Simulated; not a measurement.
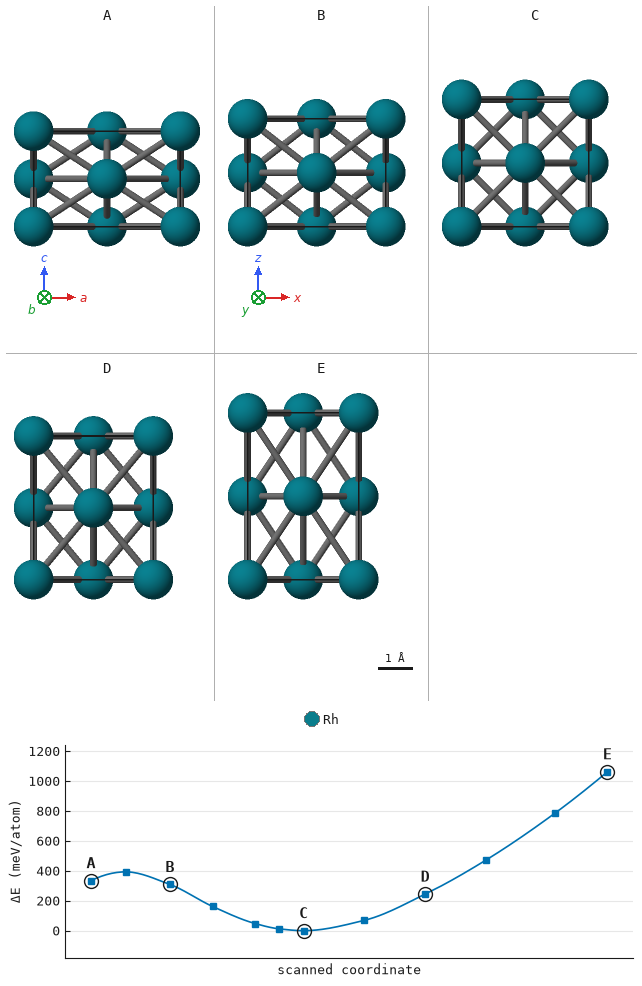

A scan of crystalline Rh (Fm-3m) along one coordinate. x, y and z are the Cartesian axes of the input. A ball-and-stick model of the conventional cell (4 times the calculation's cell), repeated 1 × 2 × 1 with one cell outlined, seen along the b axis. Lengths and directions refer to the drawn axes.

These are results of an electronic-structure code, DFT PBEsol, scalar-relativistic, plane waves, PAW, not measurements. Set-up: plane-wave cutoff 420 eV; k-point mesh 30 × 30 × 30; occupations gaussian; smearing width 0.15 eV; no spin polarisation. Energies (free energies at the smearing named) are counted from the relaxed crystal.

What is being scanned?

The ratio of the cell's length along z to its lengths across, counted as 1 for the reference, is changed at fixed volume (a tetragonal or Bain path), with the atoms kept at their fractional coordinates. In the frames the relative ratio is 0.65 (A), 0.78 (B), 1.00 (C), 1.20 (D), 1.50 (E). The lowest computed point lies at the relative ratio 1.00 (0 meV/atom). A local maximum lies at 0.707 (393 meV/atom). The distortion takes the space group from Fm-3m to I4/mmm, except for Im-3m at 0.707. At the relative ratio 1.50 the cell of the drawing goes a 3.780 → 3.302 Å, b 3.780 → 3.302 Å, c 3.780 → 4.953 Å.

Timing: 12 of the runs behind this (PBEsol single point) took 20 to 65 s of wall time each (median 43 s), on one thread of Intel Xeon at 2.5 GHz (Skylake/Cascade Lake). Launch command: `dft run input.yaml --threads 1 --pin off --max-ram 2560MiB --backend cpu --events-out ev --progress --plain --runs-dir out`. The hosts were shared with other jobs. The program was a development build.
